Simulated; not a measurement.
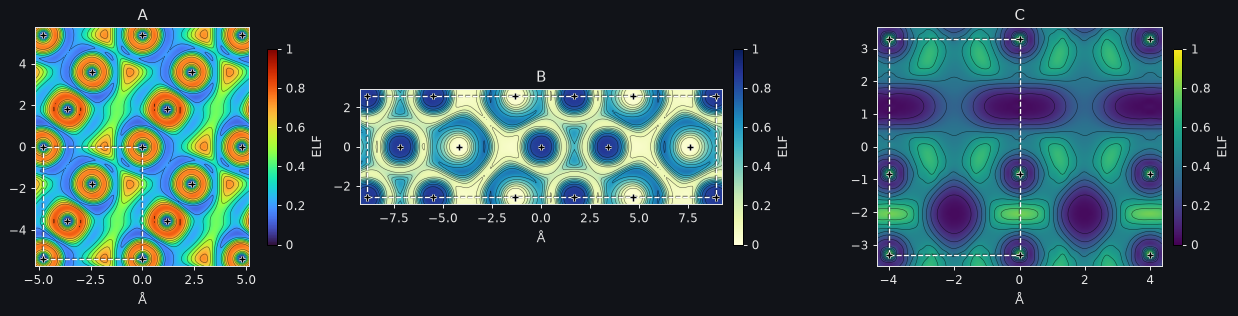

The electron localisation function of 3 systems, each on a plane through atoms (crosses mark nuclei in the plane).

These are results of DFT PBEsol, scalar-relativistic, plane waves, PAW, not measurements.

System 1: Nb2N, the (110) plane of the conventional cell. Space group P-3m1; a cell that goes back to a database of computed crystals (as listed there, or changed since), not necessarily the ambient phase; computed without spin polarisation; PAW files of the earlier set (soft_1).

```
CELL_PARAMETERS angstrom
3.11420 0.00000 0.00000
-1.55710 2.69698 0.00000
0.00000 0.00000 4.79930
ATOMIC_POSITIONS crystal
Nb 0.66667 0.33333 0.25388
Nb 0.33333 0.66667 0.74612
N 0.00000 0.00000 0.50000
```

System 2: Ge, the (010) plane of the conventional cell. Space group P6₃/mmc; a cell that goes back to a database of computed crystals (as listed there, or changed since), not necessarily the ambient phase; PAW files of the earlier set (soft_1).

System 3: Hf3Te2, the (110) plane of the conventional cell. Space group I4/mmm; a cell that goes back to a database of computed crystals (as listed there, or changed since), not necessarily the ambient phase; PAW files of the earlier set (soft_1).

```
Hf Te
1.0
     3.66309    0.00000    0.00000
     0.00000    3.66309    0.00000
     0.00000    0.00000   17.78999
Hf Te
6 4
Direct
  0.50000 0.50000 0.40448
  0.00000 0.00000 0.90448
  0.00000 0.00000 0.09552
  0.50000 0.50000 0.59552
  0.50000 0.50000 0.00000
  0.00000 0.00000 0.50000
  0.00000 0.00000 0.33083
  0.50000 0.50000 0.83083
  0.50000 0.50000 0.16917
  0.00000 0.00000 0.66917
```

### Match each panel to its system.

Panel A is system 1, Nb2N: the plane holds Nb and N. Nb–N (2.15 Å): the ELF peaks at about 0.80 in the valence shell of N, 0.6 Å from its nucleus, and drops to about 0.20 between the two atoms: no shared electron pair shows on this line. Panel B is system 3, Hf3Te2: the plane holds Hf and Te. Hf–Te (2.90 Å): the ELF peaks at about 0.65 in the valence shell of Te, 1.2 Å from its nucleus, and is about 0.45 at the midpoint. Panel C is system 2, Ge: the plane holds Ge. Ge–Ge (2.47 Å): the ELF peaks at about 0.80 between the atoms.

Wall-clock times: PBEsol cell relaxation (2 runs, 3 to 4 atoms), 12 to 18 s each; PBEsol single point (5 atoms), 79 s. They ran on 4 threads of Arm Neoverse V1 or Arm Neoverse V2. Launch command: `dft run input.yaml --threads 4 --pin off --max-ram 8192MiB --backend cpu --events-out ev --progress --plain --runs-dir out`. Each time covers all that its run computed. The hosts were shared with other jobs. The program was a development build.
